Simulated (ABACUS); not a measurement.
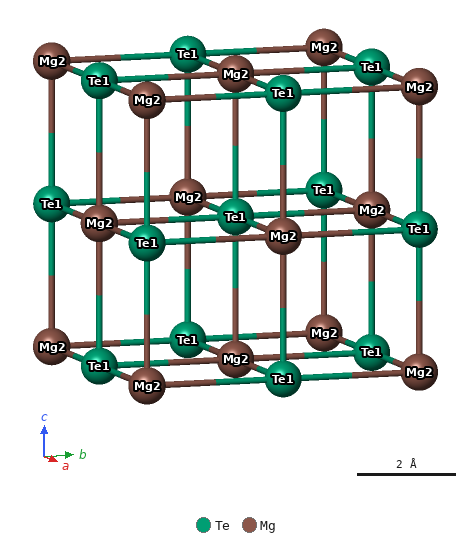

The starting structure (ball-and-stick view of the cell 4 times as large as that of the calculation, set on its symmetry axes, seen slightly off an axis; atoms are numbered from 1 in the order of the input). Near neighbours in the crystal (not all of them lie inside the picture): Te has 6 Mg at 2.97 Å; Mg has 6 Te at 2.97 Å.

# MgTe: geometry relaxation (part 1 of 2)

The run: geometry relaxation of MgTe (Fm-3m, 2 atoms in the cell). Method and program: Kohn-Sham DFT of a periodic cell, PBE with D3, PseudoDojo NC SR 0.4.1 PBE standard, no spin polarisation (ABACUS 3.10.1).

The structure derives from a Materials Project entry. It belongs to a series of runs on one base structure; here: dispersion = D3.

**The input**
```
INPUT_PARAMETERS
suffix              MgTe
calculation         cell-relax
basis_type          pw
pseudo_dir          ./
symmetry            1
dft_functional      pbe
ecutwfc             84
pseudo_rcut         7
nspin               1
nbands              17
ks_solver           dav
smearing_method     fd
smearing_sigma      0.00367493
scf_thr             1e-08
scf_nmax            100
mixing_type         broyden
mixing_beta         0.7
cal_force           1
cal_stress          1
vdw_method          d3_0
relax_nmax          60
force_thr_ev        0.01
relax_method        cg
out_stru            1
stress_thr          0.5
kpar                4
```

**File STRU**
```
ATOMIC_SPECIES
Te 127.6000 Te.upf
Mg 24.3050 Mg.upf

LATTICE_CONSTANT
1.8897261246

LATTICE_VECTORS
0.0000000000 2.9723952200 2.9723952200
2.9723952200 0.0000000000 2.9723952200
2.9723952200 2.9723952200 0.0000000000

ATOMIC_POSITIONS
Cartesian

Te
0.0
1
2.9723952200 2.9723952200 2.9723952200 1 1 1

Mg
0.0
1
0.0000000000 0.0000000000 0.0000000000 1 1 1
```

**File KPT**
```
K_POINTS
0
Gamma
6 6 6 0 0 0
```

Hardware: 4 threads of Intel Xeon @ 2.60GHz (Ice Lake), 24 GiB of memory available, shared host.

Run as:
```bash
OMP_NUM_THREADS=1 mpirun -np 4 abacus > log
```

**What the program printed**
```
ABACUS v3.10.1

               Atomic-orbital Based Ab-initio Computation at UStc

 ------------------------------------------------------------------------------------

 READING GENERAL INFORMATION
                           global_out_dir = OUT.MgTe/
                           global_in_card = INPUT
                               pseudo_dir = ./
                              orbital_dir =
                                    DSIZE = 4
                                    GSIZE = 1

 READING UNITCELL INFORMATION
                                    ntype = 2
                  lattice constant (Bohr) = 1.88973
              lattice constant (Angstrom) = 1

 READING ATOM TYPE 1
                               atom label = Te
                      L=0, number of zeta = 1
                      L=1, number of zeta = 1
                      L=2, number of zeta = 1
             number of atom for this type = 1

 READING ATOM TYPE 2
                               atom label = Mg
                      L=0, number of zeta = 1
                      L=1, number of zeta = 1
                      L=2, number of zeta = 1
             number of atom for this type = 1

                        TOTAL ATOM NUMBER = 2
CARTESIAN COORDINATES ( UNIT =       1.889726124600 Bohr ).
    atom                   x                   y                   z     mag                  vx                  vy                  vz
tauc_Te1            2.9723952200        2.9723952200        2.9723952200  0.0000        0.0000000000        0.0000000000        0.0000000000
tauc_Mg1            0.0000000000        0.0000000000        0.0000000000  0.0000        0.0000000000        0.0000000000        0.0000000000

                          Volume (Bohr^3) = 354.443
                             Volume (A^3) = 52.523

 Lattice vectors: (Cartesian coordinate: in unit of a_0)
                   +0             +2.9724             +2.9724
              +2.9724                  +0             +2.9724
              +2.9724             +2.9724                  +0
 Reciprocal vectors: (Cartesian coordinate: in unit of 2 pi/a_0)
            -0.168215           +0.168215           +0.168215
            +0.168215           -0.168215           +0.168215
            +0.168215           +0.168215           -0.168215
 The esolver type has been set to : ksdft_pw

                PAO radial cut off (Bohr) = 7

 Read in pseudopotential file is Te.upf
                     pseudopotential type = NC
          exchange-correlation functional = PBE
                 nonlocal core correction = 1
                        valence electrons = 16
                                     lmax = 2
                           number of zeta = 3
                     number of projectors = 6
                           L of projector = 0
                           L of projector = 0
                           L of projector = 1
                           L of projector = 1
                           L of projector = 2
                           L of projector = 2
                PAO radial cut off (Bohr) = 7

 Read in pseudopotential file is Mg.upf
                     pseudopotential type = NC
          exchange-correlation functional = PBE
                 nonlocal core correction = 0
                        valence electrons = 10
                                     lmax = 1
                           number of zeta = 3
                     number of projectors = 4
                           L of projector = 0
                           L of projector = 0
                           L of projector = 1
                           L of projector = 1
     initial pseudo atomic orbital number = 14

 SETUP THE ELECTRONS NUMBER
            electron number of element Te = 16
      total electron number of element Te = 16
            electron number of element Mg = 10
      total electron number of element Mg = 10
            AUTOSET number of electrons:  = 26
                           occupied bands = 13
                                   NBANDS = 17
                                   NLOCAL = 18

%%%%%%%%%%%%%%%%%%%%%%%%%%%%%%%%%%%%%%%%%%%%%%%%%%%%%%%%%%%%%%%%%%%%%%%%%%%%%%%%%%%%%%%%%%%%%%%%%%%%%%%%%%
 Warning: the number of valence electrons in pseudopotential > 6 for Te: [Kr] 4d10 5s2 5p4
 Warning: the number of valence electrons in pseudopotential > 2 for Mg: [Ne] 3s2
 Pseudopotentials with additional electrons can yield (more) accurate outcomes, but may be less efficient.
 If you're confident that your chosen pseudopotential is appropriate, you can safely ignore this warning.
%%%%%%%%%%%%%%%%%%%%%%%%%%%%%%%%%%%%%%%%%%%%%%%%%%%%%%%%%%%%%%%%%%%%%%%%%%%%%%%%%%%%%%%%%%%%%%%%%%%%%%%%%%

 SETUP THE PLANE WAVE BASIS
 energy cutoff for charge/potential (unit:Ry) = 336
            fft grid for charge/potential = [ 48, 48, 48 ]
                        fft grid division = [ 1, 1, 1 ]
        big fft grid for charge/potential = [ 48, 48, 48 ]
                                     nbxx = 110592
                                     nrxx = 110592

 SETUP PLANE WAVES FOR CHARGE/POTENTIAL
                    number of plane waves = 36685
                         number of sticks = 1459

 PARALLEL PW FOR CHARGE/POTENTIAL
     PROC   COLUMNS(POT)             PW
        1           1459          36685
 --------------- sum -------------------
        1           1459          36685
                            number of |g| = 360
                                  max |g| = 30.3334
                                  min |g| = 0

----------- Double Check Mixing Parameters Begin ------------
mixing_type: broyden
mixing_beta: 0.7
mixing_gg0: 1
mixing_gg0_min: 0.1
mixing_ndim: 8
----------- Double Check Mixing Parameters End ------------

 LATTICE VECTORS: (CARTESIAN COORDINATE: IN UNIT OF A0)
                   +0             +2.9724             +2.9724
              +2.9724                  +0             +2.9724
              +2.9724             +2.9724                  +0
                       right hand lattice = 1
                                   NORM_A = 4.2036
                                   NORM_B = 4.2036
                                   NORM_C = 4.2036
                           ALPHA (DEGREE) = 60
                           BETA  (DEGREE) = 60
                           GAMMA (DEGREE) = 60

 The lattice vectors have been changed (STRU_SIMPLE.cif)

(for optimal symmetric configuration:)
                             BRAVAIS TYPE = 3
                     BRAVAIS LATTICE NAME = 03. Cubic F (face-centered)
                                    ibrav = 3
                                    IBRAV = 3
                                  BRAVAIS = FACE CENTERED CUBIC
                       LATTICE CONSTANT A = 5.94479
Original cell was already a primitive cell.
                        ROTATION MATRICES = 48
              PURE POINT GROUP OPERATIONS = 48
                   SPACE GROUP OPERATIONS = 48
                              POINT GROUP = O_h
               POINT GROUP IN SPACE GROUP = O_h

 SETUP K-POINTS
                                    nspin = 1
                   Input type of k points = Monkhorst-Pack(Gamma)
                                   nkstot = 216
                       right hand lattice = 1
(for reciprocal lattice: )
                             BRAVAIS TYPE = 2
                     BRAVAIS LATTICE NAME = 02. Cubic I (body-centered)
                                    ibrav = 2
                       right hand lattice = 1
(for k-lattice: )
                             BRAVAIS TYPE = 2
                     BRAVAIS LATTICE NAME = 02. Cubic I (body-centered)
                                    ibrav = 2
                       right hand lattice = 1
                        ROTATION MATRICES = 48
                               nkstot_ibz = 16
K-POINTS REDUCTION ACCORDING TO SYMMETRY
     IBZ    DIRECT_X    DIRECT_Y    DIRECT_Z  WEIGHT  ibz2bz
       1  0.00000000  0.00000000  0.00000000  0.0046       0
       2  0.16666667  0.16666667  0.16666667  0.0370       1
       3  0.33333333  0.33333333  0.33333333  0.0370       2
       4  0.50000000  0.50000000  0.50000000  0.0185       3
       5  0.16666667  0.16666667  0.00000000  0.0278       7
       6  0.33333333  0.33333333  0.16666667  0.1111       8
       7  0.50000000  0.50000000  0.33333333  0.1111       9
       8  0.50000000  0.33333333  0.33333333  0.1111      10
       9  0.33333333  0.16666667  0.16666667  0.0556      11
      10  0.33333333  0.33333333  0.00000000  0.0278      14
      11  0.50000000  0.50000000  0.16666667  0.1111      15
      12 -0.33333333  0.33333333  0.33333333  0.0556      16
      13  0.50000000  0.50000000  0.00000000  0.0139      21
      14  0.50000000  0.33333333  0.16666667  0.1111      51
      15  0.50000000  0.33333333 -0.33333333  0.1111      52
      16  0.50000000  0.33333333 -0.16666667  0.0556      58

                               nkstot now = 16
[... K-POINTS DIRECT COORDINATES: 16 rows ...]

           k-point number in this process = 4
       minimum distributed K point number = 4
[... stars of the k points ...]

[... K-POINTS CARTESIAN COORDINATES: 4 rows ...]

[... K-POINTS DIRECT COORDINATES: 4 rows ...]

 SETUP PLANE WAVES FOR WAVE FUNCTIONS
     energy cutoff for wavefunc (unit:Ry) = 84
              fft grid for wave functions = [ 48, 48, 48 ]
                    number of plane waves = 5329
                         number of sticks = 409

 PARALLEL PW FOR WAVE FUNCTIONS
     PROC   COLUMNS(POT)             PW
        1            409           5329
 --------------- sum -------------------
        1            409           5329

 SETUP NONLOCAL PSEUDOPOTENTIALS IN PLANE WAVE BASIS
 Te non-local projectors:
 projector 1 L=0
 projector 2 L=0
 projector 3 L=1
 projector 4 L=1
 projector 5 L=2
 projector 6 L=2
 Mg non-local projectors:
 projector 1 L=0
 projector 2 L=0
 projector 3 L=1
 projector 4 L=1
      TOTAL NUMBER OF NONLOCAL PROJECTORS = 26

 Init Non-Local PseudoPotential table :
 Init Non-Local-Pseudopotential done.

                                     npwx = 4645

 Make real space PAO into reciprocal space.
       max mesh points in Pseudopotential = 701
     dq(describe PAO in reciprocal space) = 0.01
                                    max q = 1841

 number of pseudo atomic orbitals for Te is 3
WARNING: norm of atomic wavefunction # 2 of atomic type Te is 0.999976, renormalized
WARNING: norm of atomic wavefunction # 3 of atomic type Te is 0.998669, renormalized

 number of pseudo atomic orbitals for Mg is 3
WARNING: norm of atomic wavefunction # 3 of atomic type Mg is 0.994263, renormalized

 -------------------------------------------
 STEP OF RELAXATION : 1
 -------------------------------------------

DFT-D3 Dispersion correction parameters autoset
----------------------------------
 Parameters  Original   Autoset
----------------------------------
         s6    default     1.0000
         s8    default     0.7220
         a1    default     1.2170
         a2    default     1.0000
----------------------------------
XC functional: pbe
                                 init_chg = atomic

 PW ALGORITHM --------------- ION=   1  ELEC=   1--------------------------------
 Notice: Threshold on eigenvalues was too large.
 hsover_error=0.26 > DRHO=0.0495859
 Origin diag ethr = 0.01
 New diag ethr = 0.000190715

 Density error is 0.0500794130309
                          Error Threshold = 0.000190715052076
----------------------------------------------------------
     Energy           Rydberg                 eV
----------------------------------------------------------
 E_KohnSham     -328.6629579541      -4471.6889497099
 E_Harris       -328.8457081184      -4474.1753932557
 E_Fermi        0.5876854439         7.9958706693
----------------------------------------------------------

 PW ALGORITHM --------------- ION=   1  ELEC=   2--------------------------------

 Density error is 0.00200542641102
                          Error Threshold = 0.000192613127042
----------------------------------------------------------
     Energy           Rydberg                 eV
----------------------------------------------------------
 E_KohnSham     -328.6695910561      -4471.7791976932
 E_Harris       -329.0481849025      -4476.9302312315
 E_Fermi        0.5963143719         8.1132732574
----------------------------------------------------------

 PW ALGORITHM --------------- ION=   1  ELEC=   3--------------------------------

 Density error is 0.000180065612985
                          Error Threshold = 7.71317850393e-06
----------------------------------------------------------
     Energy           Rydberg                 eV
----------------------------------------------------------
 E_KohnSham     -328.6697320097      -4471.7811154654
 E_Harris       -328.7118222443      -4472.3537824850
 E_Fermi        0.5947255069         8.0916556395
----------------------------------------------------------

 PW ALGORITHM --------------- ION=   1  ELEC=   4--------------------------------

 Density error is 3.81177926981e-06
                          Error Threshold = 6.92560049941e-07
----------------------------------------------------------
     Energy           Rydberg                 eV
----------------------------------------------------------
 E_KohnSham     -328.6697543349      -4471.7814192144
 E_Harris       -328.6779424185      -4471.8928238075
 E_Fermi        0.5945390631         8.0891189419
----------------------------------------------------------

 PW ALGORITHM --------------- ION=   1  ELEC=   5--------------------------------

 Density error is 3.01626375972e-07
                          Error Threshold = 1.46606894993e-08
----------------------------------------------------------
     Energy           Rydberg                 eV
----------------------------------------------------------
 E_KohnSham     -328.6697555021      -4471.7814350948
 E_Harris       -328.6664342709      -4471.7362474271
 E_Fermi        0.5944396952         8.0877669720
----------------------------------------------------------

 PW ALGORITHM --------------- ION=   1  ELEC=   6--------------------------------

 Density error is 6.45639156019e-08
                          Error Threshold = 1.16010144604e-09
----------------------------------------------------------
     Energy           Rydberg                 eV
----------------------------------------------------------
 E_KohnSham     -328.6697555667      -4471.7814359741
 E_Harris       -328.6710177962      -4471.7986094878
 E_Fermi        0.5944590121         8.0880297915
----------------------------------------------------------

 PW ALGORITHM --------------- ION=   1  ELEC=   7--------------------------------

 Density error is 3.63915104295e-09
                          Error Threshold = 2.48322752315e-10
----------------------------------------------------------
     Energy           Rydberg                 eV
----------------------------------------------------------
 E_KohnSham     -328.6697555727      -4471.7814360553
 E_KS(sigma->0) -328.6697464677      -4471.7813121760
 E_Harris       -328.6698750233      -4471.7830612650
 E_band         -43.9013488579       -597.3084943526
 E_one_elec     -181.1236223263      -2464.3133060382
 E_Hartree      94.0094181212        1279.0637521131
 E_xc           -65.1821083852       -886.8480816928
 E_Ewald        -176.3326395050      -2399.1286406483
 E_entropy(-TS) -0.0000182099        -0.0002477587
 E_descf        0.0000000000         0.0000000000
 E_vdwD3        -0.0407852674        -0.5549120305
 E_exx          0.0000000000         0.0000000000
 E_Fermi        0.5944589022         8.0880282962
```
